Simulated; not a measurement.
Take the following structure.

```cif
data_structure
_symmetry_space_group_name_H-M 'P 1'
_symmetry_Int_Tables_number 1
_cell_length_a 2.8050
_cell_length_b 2.8050
_cell_length_c 4.1756
_cell_angle_alpha 90.000
_cell_angle_beta 90.000
_cell_angle_gamma 90.000
_cell_volume 32.85
loop_
_atom_site_label
_atom_site_type_symbol
_atom_site_fract_x
_atom_site_fract_y
_atom_site_fract_z
_atom_site_occupancy
Ta1 Ta 0.00000 0.00000 0.00000 1
Ta2 Ta 0.50000 0.50000 0.50000 1
```

### Interpret the file: composition, symmetry and coordination.

The element is tantalum. The lattice is body-centred tetragonal and the space group I4/mmm (No. 139). The cell holds two atoms. Each Ta has twelve Ta in a cuboctahedral arrangement at 2.80 to 2.88 Å. The bonds build a three-dimensional framework.

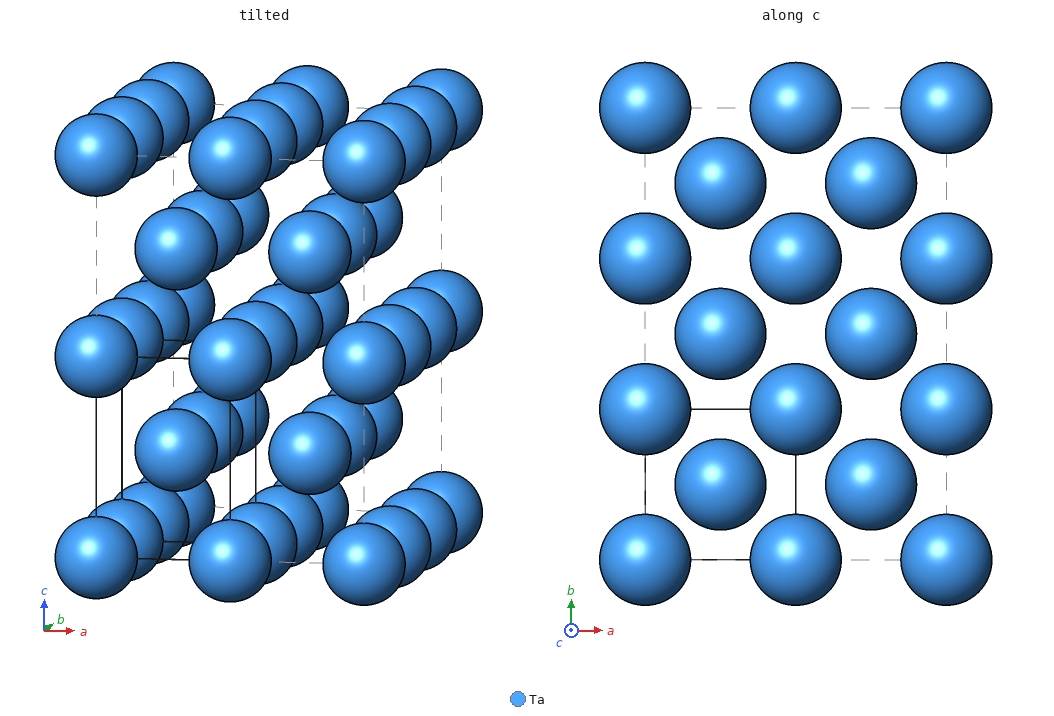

We look at a spheres-only model of the crystal slightly off an axis and along the c axis. The solid box is one conventional unit cell, and 2×3×2 cells are shown.

The initial geometry was a structure as deposited in the Crystallography Open Database. The cell was then strained or its atoms displaced on purpose. It was run through an electronic-structure code as a DFT input.

At this level of theory the run's own cell isn't at rest (compressed, at 24 GPa), so its distances can differ from those at equilibrium, the more so the softer the solid.

The PBEsol single point behind this needed 16 s of wall time on 2 threads of AMD EPYC 7571, with a peak memory of 0.53 GiB. Launch command: `dft run input.yaml --threads 2 --pin off --max-ram 5120MiB --backend cpu --events-out ev --progress --plain --runs-dir out`. The host was shared, so the time is rough. The program was a development build.
